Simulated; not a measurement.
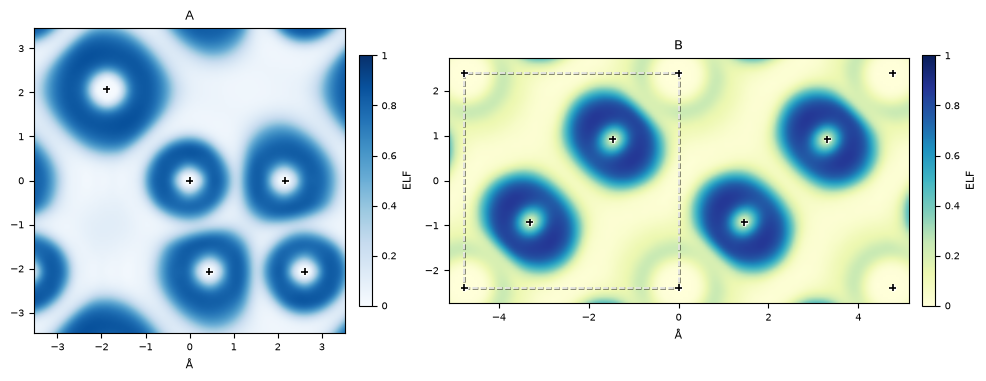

The electron localisation function of 2 systems, each on a plane through atoms (crosses mark nuclei in the plane).

Level of theory: DFT, PBEsol, plane waves, PAW.

System 1: Zr2SN2, the (110) plane of the conventional cell. Space group P-3m1; started from the measured structure prototype, which need not be the ambient phase.

```
Zr S N
1.0
     3.59278    0.00000    0.00000
    -1.79639    3.11144    0.00000
     0.00000    0.00000    6.36914
Zr S N
2 1 2
Direct
  0.66667 0.33333 0.29499
  0.33333 0.66667 0.70501
  0.00000 0.00000 0.00000
  0.66667 0.33333 0.63515
  0.33333 0.66667 0.36485
```

System 2: SnO2, the (001) plane of the conventional cell. Space group P4₂/mnm; started from the measured structure prototype, which need not be the ambient phase.

```
CELL_PARAMETERS angstrom
4.76923 0.00000 0.00000
0.00000 4.76923 0.00000
0.00000 0.00000 3.21200
ATOMIC_POSITIONS crystal
Sn 0.00000 0.00000 0.00000
Sn 0.50000 0.50000 0.50000
O 0.30627 0.30627 0.00000
O 0.19373 0.80627 0.50000
O 0.69373 0.69373 0.00000
O 0.80627 0.19373 0.50000
```

Which map belongs to which system?

Answer. Panel A is system 1, Zr2SN2: the plane holds Zr, S and N. Zr–N (2.12 Å): the ELF peaks at about 0.85 in the valence shell of N, 0.6 Å from its nucleus, and drops to about 0.25 between the two atoms: no shared electron pair shows on this line. Panel B is system 2, SnO2: the plane holds Sn and O. Sn–O (2.07 Å): the ELF peaks at about 0.80 in the valence shell of O, 0.6 Å from its nucleus, and is about 0.25 at the midpoint: no localised pair shows between them.

Of two timed runs behind this (PBEsol relaxation; inputs of 5 to 6 atoms), the shorter needed 27 s of wall time and the longer 36 s, on 2 threads of AMD EPYC 7R13 (Zen 3). Launch command: `dft run input.yaml --threads 2 --pin off --max-ram 29491MiB --backend cpu --events-out ev --progress --plain --runs-dir out`. The hosts were shared with other jobs. The program was a development build.
